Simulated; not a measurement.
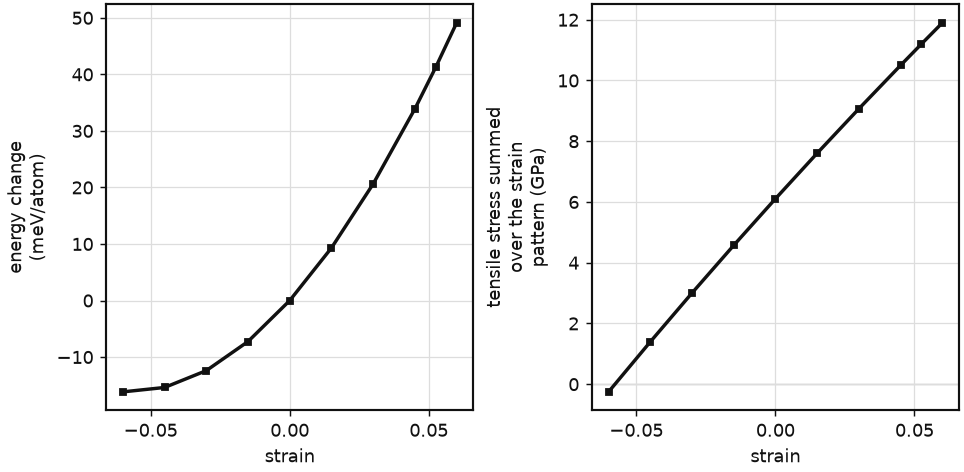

Plotted: energy change and tensile stress summed over the strain pattern against strain for SnO₂, space group R-3m (No. 166).

Starting cell:
```xyz
3
Lattice="1.6171 0.9336 4.8006 -1.6171 0.9336 4.8006 0.0000 -1.8673 4.8006" Properties=species:S:1:pos:R:3 pbc="T T T"
Sn    0.0000    0.0000    7.2009
O     0.0000    0.0000    3.4157
O     0.0000    0.0000   10.9861
```

How it was computed, with an electronic-structure code: homogeneous strain of a crystal along one Voigt pattern with engineering shear, fractional coordinates fixed, by plane-wave density functional theory with PAW datasets, free energies less that of the undisturbed cell; scalar-relativistic. Level: r2SCAN, no spin polarisation.

wave cutoff 500 eV; k mesh 12×12×12; occupations Gaussian; smearing width 0.05 eV; k shift (0, 0, 0) (mesh steps); start as given; strain pattern (0, 0, 1, 0, 0, 0) (xx yy zz yz xz xy with engineering shear).

Does the undistorted structure sit at the bottom of the curve?

Answer. No: the energy falls towards negative values, so the start isn't a stationary minimum along this path.

Read off the course of the energy change.

Answer. It rises from −16.16 meV/atom at strain −0.0600 to 49.11 meV/atom at 0.0600.

How does the tensile stress summed over the strain pattern vary with strain?

Answer. It rises from −0.3 GPa at strain −0.0600 to 11.9 GPa at 0.0600, and changes sign near −0.058.

Which elastic constant follows from the slope of the stress, and how large is it?

Answer. The slope of stress against strain at the start, which at zero pressure is the clamped-ion constant C33, is 101 GPa.

What does the calculation give for the second derivative of tensile stress?

Answer. −160 GPa.

Limits of the calculation: reference crystal is not relaxed.

Run times: 10 of the runs behind this (r2SCAN single point; inputs of 3 atoms) took 12 to 37 s of wall time each (median 12 s), on one thread of Intel Xeon Platinum 8259CL (Skylake/Cascade Lake) or Intel Xeon at 2.7 GHz. Launch command: `dft run input.yaml --threads 1 --pin off --max-ram 2560MiB --backend cpu --events-out ev --progress --plain --runs-dir out`. The hosts were shared, and the program was a development build.
